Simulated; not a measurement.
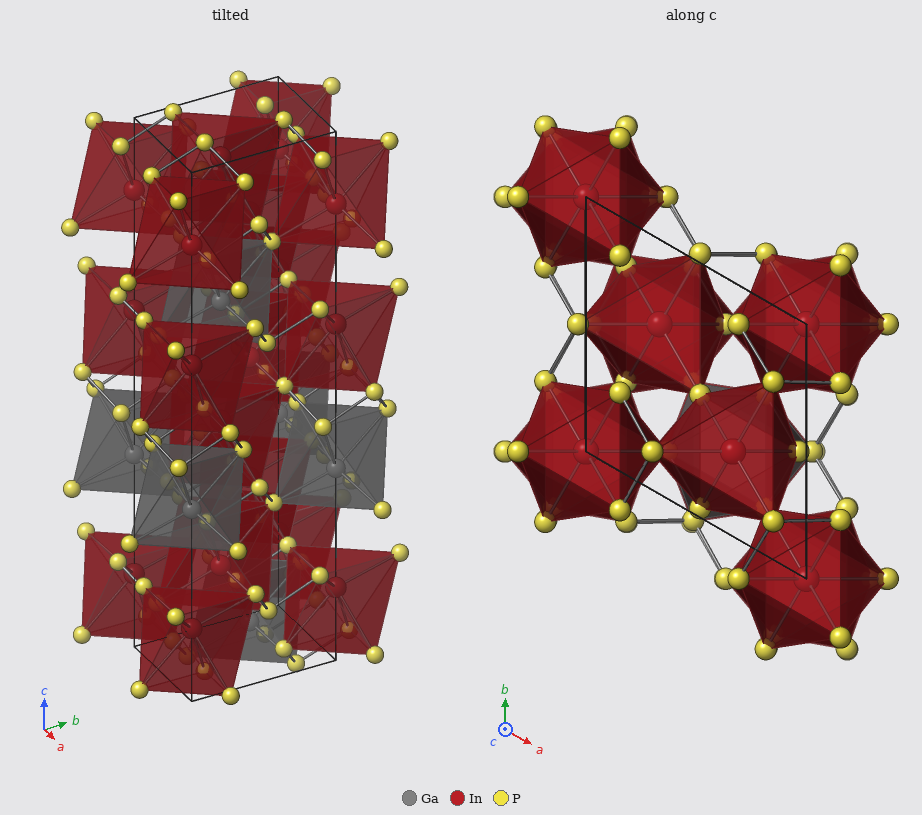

Polyhedral drawing of the structure, looking slightly off an axis and along the c axis. Thin lines show the conventional unit cell, with boundary atoms drawn in all their periodic places. Some neighbours outside the box are added. Cell: a = 7.346 Å, b = 7.346 Å, c = 19.425 Å, α = 90.00°, β = 90.00°, γ = 120.00°.

The stoichiometry is In3GaP12. Space group R3m (No. 160), lattice rhombohedral (trigonal R). Atoms per cell: 48 (9 In, 3 Ga, 36 P). Ga is coordinated by six P at about 2.5 to 2.8 Å. Each In atom has six P at about 2.6 to 2.9 Å around it. Numbers of contacts at bonding distance: P 4. The bonds build a three-dimensional framework.

It goes back to a structure as deposited in the Crystallography Open Database, with elements exchanged, so it need not be a known form of the compound. It is drawn as it came out of a relaxation with DFT PBEsol, scalar-relativistic, plane waves, PAW.

Timing: the PBEsol cell relaxation behind this (16 atoms in its input) took 5.3 min on 2 threads of Arm Neoverse V1, with a peak memory of 0.91 GiB. The host was shared, and the program was a development build.
